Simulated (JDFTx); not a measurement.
**A series of single points on ZrN**

System: ZrN (Fm-3m, 2 atoms in the cell).
Method: Kohn-Sham DFT of a periodic cell, RPBE, PseudoDojo-SR-PBE-0.5-standard, no spin polarisation (JDFTx 1.7.0 (patched build)).

The 7 runs differ only in the geometry, by an even scaling of the cell at fixed fractional positions. The structure derives from an entry of the Crystallography Open Database.

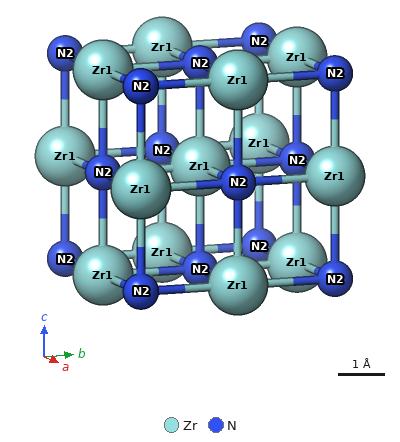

Figure 1. The structure of run 4 (ball-and-stick view of the cell 4 times as large as that of the calculation, set on its symmetry axes, seen slightly off an axis; atoms are numbered from 1 in the order of the input).

**Input of run 4**
```
lattice \
    0.0000000000     2.3000000000     2.3000000000 \
    2.3000000000     0.0000000000     2.3000000000 \
    2.3000000000     2.3000000000     0.0000000000
latt-scale 1.889726124626 1.889726124626 1.889726124626
coords-type Lattice
ion Zr     0.5000000000     0.5000000000     0.5000000000 1
ion N      0.0000000000     0.0000000000     0.0000000000 1

ion-species pseudo/Zr.upf
ion-species pseudo/N.upf
elec-cutoff 42 336
elec-ex-corr gga-x-rpbe gga-c-pbe
kpoint-folding 10 10 10
elec-smearing Fermi 0.0018374661
elec-n-bands 14
electronic-SCF nIterations 100 energyDiffThreshold 1e-09
electronic-minimize nIterations 30 energyDiffThreshold 1e-7
forces-output-coords Cartesian

dump-name run.$VAR
dump End Ecomponents EigStats BandEigs Kpoints Forces Stress
```

Command:
```bash
jdftx -c 1 -i ZrN.in -o ZrN.out
```

Run 5 differs from it as follows:
```diff
-    0.0000000000     2.3000000000     2.3000000000 \
-    2.3000000000     0.0000000000     2.3000000000 \
-    2.3000000000     2.3000000000     0.0000000000
+    0.0000000000     2.3152322320     2.3152322320 \
+    2.3152322320     0.0000000000     2.3152322320 \
+    2.3152322320     2.3152322320     0.0000000000
```

**Results, with one run withheld**

```tsv
run	volume per atom (Å³)	free energy per atom, from the lowest run given (meV)	pressure (GPa)
1	11.437	49.51	20.09
2	11.680	23.98	13.61
3	11.924	7.79	7.78
4	12.167	0.00	2.54
5	12.410	?	?
6	12.654	6.33	−6.42
7	12.897	19.01	−10.24
```

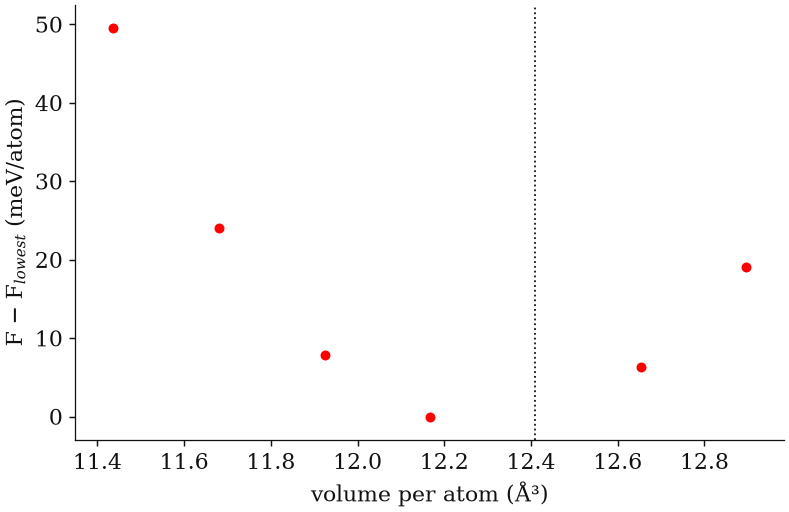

Figure 2. Free energy per atom of the runs given; the dotted line marks run 5.

Fit the runs given and predict run 5.

A cubic polynomial in V^(−2/3) (the Birch–Murnaghan form), fitted to the 6 runs given, misses them by at most 0.02 meV per atom. With x = V^(−2/3) − 0.18965 Å⁻², it reads F = 1.1645 + 2256.3 x + 5.8471e+05 x² + 5.1626e+05 x³ (meV per atom). At run 5 it gives −0.24 meV per atom, and the run itself gives −0.24. The slope of the fit gives a pressure −dF/dV of −2.16 GPa there, and the run prints −2.18 GPa. The fit has its minimum at 12.296 Å³ per atom, where V d²F/dV² gives 237 GPa: the bulk modulus at this level, since symmetry fixes the shape and the positions.

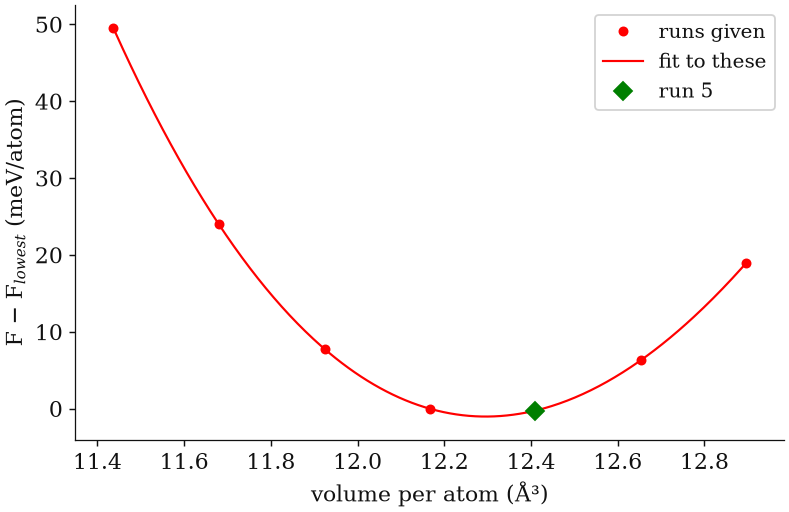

Figure 3. The fit and the withheld run.

**Some lines of the output (run 5)**
```
[...]
unit cell volume = 167.498
     Etot =      -57.4510899036102529
        F =      -57.4513335634599258
	HOMO-LUMO gap: +0.000384
	Optical gap  : +0.028807 at state 14 ( [ +0.000000 +0.100000 -0.100000 ] spin 0 )
```

Notes: The cell holds an odd number of electrons but the run has no spin polarisation.

Timing: 7 timed runs behind this (RPBE equation of state; inputs of 2 atoms) took 97 s to 2.3 min of wall time each (median 1.8 min), on one thread of Arm Neoverse N1. The hosts were shared with other jobs.
